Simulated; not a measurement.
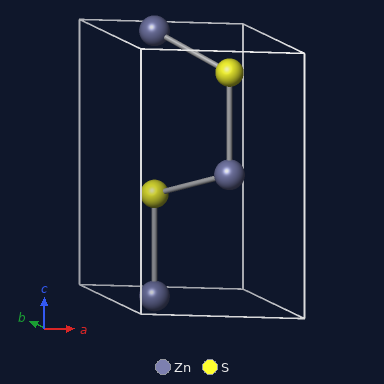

System: ZnS, space group P6_3mc (No. 186). The picture shows the conventional cell.

Structure:
```yaml
crystal:
  lattice:
    - [3.81100, 0.00000, 0.00000]
    - [-1.90550, 3.30042, 0.00000]
    - [0.00000, 0.00000, 6.23400]
  atoms:
    - { symbol: Zn, position: [0.66667, 0.33333, 0.50000] }
    - { symbol: Zn, position: [0.33333, 0.66667, 0.00000] }
    - { symbol: S, position: [0.66667, 0.33333, 0.88500] }
    - { symbol: S, position: [0.33333, 0.66667, 0.38500] }
```

Computed with an electronic-structure code: plane-wave DFT, no spin polarisation; energies at scaled volumes of the given cell, shape and fractions fixed, counted from the fit's minimum, third-order Birch-Murnaghan fit. Level: BLYP with D3(BJ).

- k mesh: 8×8×5
- occupations: Fermi–Dirac
- smearing width: 0.05 eV
- potentials: built-in PAW
- wave cutoff: 420 eV
- density cutoff: 1680 eV

What does the calculation give for the energy against volume? The volume takes the values 18.43, 18.82, 19.21, 19.60, 19.99, 20.39, 20.78 Å³/atom.

A third-order Birch–Murnaghan fit gives V0 = 19.60 Å³/atom, B0 = 74.9 GPa and B′ = 4.5. The energy is 18.45 meV/atom at volume 18.43 Å³/atom and 14.84 meV/atom at 20.78 Å³/atom; the lowest computed point is at volume 19.60 Å³/atom (0.00 meV/atom).

```tsv
volume (Å³/atom)	energy (meV/atom)
18.43	18.45
18.82	7.89
19.21	1.90
19.60	0.00
19.99	1.77
20.39	6.83
20.78	14.84
```

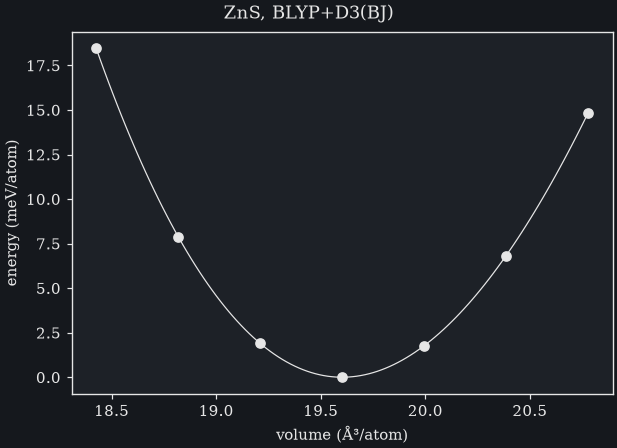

Limits of the calculation: the functional was run on potentials made for another functional; the atomic fractions, and in a volume scan the shape, are frozen while scaling, which makes layered, chain and framework solids too stiff.

The BLYP+D3(BJ) equation of state behind this (4 atoms in its input) took 22 s of wall time on 2 threads of Arm Neoverse V1. The host was shared with other jobs. The program was a development build.
